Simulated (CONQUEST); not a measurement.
**Na: band-structure run**

System: Na (4 atoms in the cell).
Method: Kohn-Sham DFT of a periodic cell, LDA, PseudoDojo NC LDA, spin-polarised (CONQUEST 1.3).

The structure derives from an entry of the Crystallography Open Database.

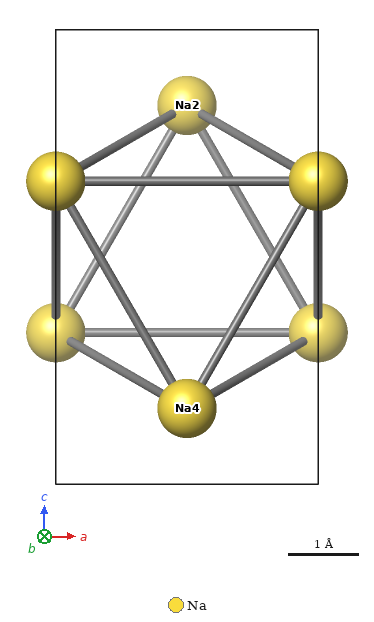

**Figure 1.** The structure (ball-and-stick view of the cell of the calculation, along the b axis; atoms are numbered from 1 in the order of the input).

Summary

```tsv
quantity	value
outcome	converged
space group (tolerance 0.01 Å)	P6₃/mmc (194)
electrons treated	36
Fermi energy of the self-consistent step	−3.857 eV
gap on the band path	0.00 eV
net moment of the cell	0.00 μB
hardware	1 thread of Intel Xeon (Granite Rapids), 16 GiB of memory available, shared host
wall time	6.2 s
peak memory	0.5 GiB
```

Points of doubt noted for this run: output prints bohr positions as angstrom.

Input
```
IO.Title Na
IO.Coordinates coords.dat
IO.FractionalAtomicCoords F
IO.Iprint 2
IO.Iprint_init 1
General.NumberOfSpecies 2
General.PseudopotentialType hamann
General.DistanceUnits A
AtomMove.TypeOfRun static
AtomMove.FullStress T
Grid.GridCutoff 80
DM.SolutionMethod diagon
Diag.MPMesh F
Diag.kT 0.00183747
minE.SCTolerance 1e-6
SC.MaxIters 100
Spin.SpinPolarised T
Spin.FixSpin F
SC.LinearMixingFactor 0.3
SC.MaxPulay 8
minE.SelfConsistent F
General.LoadRho T
Diag.KspaceLines T
Diag.NumKptLines 12
Diag.NumKpts 8
IO.writeDOS T
%block ChemicalSpeciesLabel
1 22.990 Na_1
2 22.990 Na_2
%endblock
%block Na_1
Atom.SpinNeUp 4.7500
Atom.SpinNeDn 4.2500
%endblock
%block Na_2
Atom.SpinNeUp 4.2500
Atom.SpinNeDn 4.7500
%endblock
%block Diag.KpointLines
0.000000 0.000000 0.000000
0.500000 0.000000 0.000000
0.500000 0.000000 0.000000
0.500000 0.500000 0.000000
0.500000 0.500000 0.000000
0.000000 0.500000 0.000000
0.000000 0.500000 0.000000
0.000000 0.000000 0.000000
0.000000 0.000000 0.000000
0.000000 0.000000 0.500000
0.000000 0.000000 0.500000
0.500000 0.000000 0.500000
0.500000 0.000000 0.500000
0.500000 0.500000 0.500000
0.500000 0.500000 0.500000
0.000000 0.500000 0.500000
0.000000 0.500000 0.500000
0.000000 0.000000 0.500000
0.000000 0.500000 0.000000
0.000000 0.500000 0.500000
0.500000 0.000000 0.500000
0.500000 0.000000 0.000000
0.500000 0.500000 0.000000
0.500000 0.500000 0.500000
%endblock
```

Run as:
```bash
Conquest (self-consistent run, then this one in the same folder)
```

Log
```
Simulation cell dimensions:     3.7670 A  x     6.1540 A  x     6.5246 A

      Atomic coordinates (A )
         Atom         X         Y         Z  Species
            1    0.0000    8.7220    4.1099        1
            2    3.5593    8.7220   10.2748        2
            3    0.0000    2.9073    8.2198        1
            4    3.5593    2.9073    2.0550        2
    Using
        This calculation includes non-local pseudopotentials,
         with a maximum core radius of     10.33301948

    Job title: Na
    Job to be run: static calculation

    Ground state search:
      Support functions represented with PAO basis
      1:1 PAO to SF mapping
      Spin-polarised electrons; population difference free
      Solving for the K matrix using diagonalisation
      Using Fermi-Dirac smearing

    Integration grid size:     32 x   48 x   60

    Integration grid spacing:  0.118 A  x 0.128 A  x 0.109 A

    Number of species:  2
    --------------------------------------------------------
    |   #  mass (au)  Charge (e)  SF Rad (A )  NSF  Label  |
    --------------------------------------------------------
    |   1     22.990       9.000        5.641    9  Na_1   |
    |   2     22.990       9.000        5.641    9  Na_2   |
    --------------------------------------------------------

    LibXC version:  6. 2. 2
    Using the LDA functional Slater exchange
    Using the LDA functional Perdew & Wang

           radial cut-off to be used is taken to be max PAO cut-off radius for this species:   10.333019

           greatest ang. mom. for making density from PAOs:  1

           radial cut-off to be used is taken to be max PAO cut-off radius for this species:   10.333019

           greatest ang. mom. for making density from PAOs:  1
    Minimum blocs/proc is     1440. Maximum blocs/proc is     1440
    set_atom_dens: In set_atomic_density, electrons (spin=1):      18.000000000000
    set_atom_dens: In set_atomic_density, electrons (spin=2):      18.000000000000
 matrix_size & matrix_size_padH =           36          36

    Screened ion int: energy:    -148.704192386349 Ha

          Harris-Foulkes Energy            :      -182.410269016573665 Ha
          GroundState Energy (E-(1/2)TS)   :      -182.410791439906205 Ha
          Free Energy (E-TS)               :      -182.411313863238746 Ha
          DFT Total Energy                 :      -182.414135128647786 Ha
          Total number of electrons        :        36.000133679905169
          Number of electrons spin up      :        18.000066839952449
          Number of electrons spin down    :        18.000066839952719
          Spin polarisation (NeUP - NeDN)  :        -0.000000000000270
      | Number of electrons (u/d)=        18.000067       18.000067
      |* band energy as 2Tr[K.H] =       -43.428819891503323 Ha
      |  screened ion-ion energy =      -148.704192386348723 Ha
      |  Ha correction           =         1.393601696831999 Ha
      |  XC correction           =         8.329141564446379 Ha
      | GS Energy as E-(1/2)TS   =      -182.410791439906205 Ha
      | Free Energy as E-TS      =      -182.411313863238746 Ha
      |* Harris-Foulkes energy   =      -182.410269016573665 Ha
      |* DFT total energy        =      -182.414135128647786 Ha
      |  estimated accuracy      =         0.003866112074121 Ha
    get_E_and_F: Change in energy during last step of electronic optimisation:  0.00000E+00

    BIBLIOGRAPHY: Please consider citing the following references in the conquest.bib file

    CONQUEST:         Bowler2002pt, Miyazaki2004, Nakata2020
    Basis:            Bowler2019
    DM:               Bowler:2006xr
    Pseudopotentials: Hamann2013, Bowler2019
    XC references from LibXC:
      P. A. M. Dirac.,  Math. Proc. Cambridge Philos. Soc. 26, 376 (1930)
```

File coords.dat
```
    3.7670000000     0.0000000000     0.0000000000
    0.0000000000     6.1540000000     0.0000000000
    0.0000000000     0.0000000000     6.5246353920
4
  0.0000000000   4.6155000000   2.1748784618 1 T T T
  1.8835000000   4.6155000000   5.4371961578 2 T T T
  0.0000000000   1.5385000000   4.3497569302 1 T T T
  1.8835000000   1.5385000000   1.0874392342 2 T T T
```
